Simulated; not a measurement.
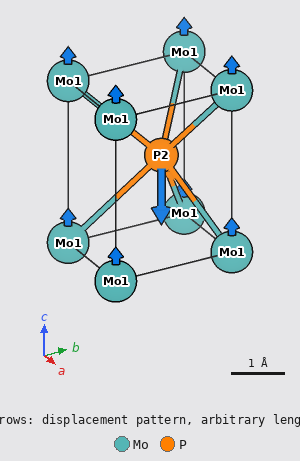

Normal modes of crystalline MoP relaxed at 2 GPa, space group P-6m2 (No. 187), at the zone centre. The optical levels lie at 417, 420 (×2) cm⁻¹. One mode is drawn. The blue arrows are the displacements of the atoms (eigenvector over the root of the mass), of arbitrary overall length and sign. A ball-and-stick model of the cell of the calculation, seen slightly off an axis.

All numbers below come from DFT LDA, scalar-relativistic, plane waves, PAW. Set-up: plane-wave cutoff 420 eV; k-point mesh 18 × 18 × 14; occupations fermi dirac; smearing width 0.15 eV; target pressure 2 GPa; no spin polarisation.

The frequencies depend somewhat on the k-mesh and the smearing.

Question: To which level does it belong?

Answer: The level at 417 cm⁻¹. This is the A₂″ mode, the lowest optical level, infrared-active by symmetry. The P sublattice moves against the Mo sublattice, along c; the kinetic energy is shared as P 76 %, Mo 24 %. In this calculation the crystal has no gap, so free carriers would screen its infrared response.

Run time: the LDA phonon run behind this needed 55 s (wall time) on one thread of Intel Xeon Platinum 8559C (Emerald Rapids), with a peak memory of 1.1 GiB. The host was shared, so the time is rough. The program was a development build.
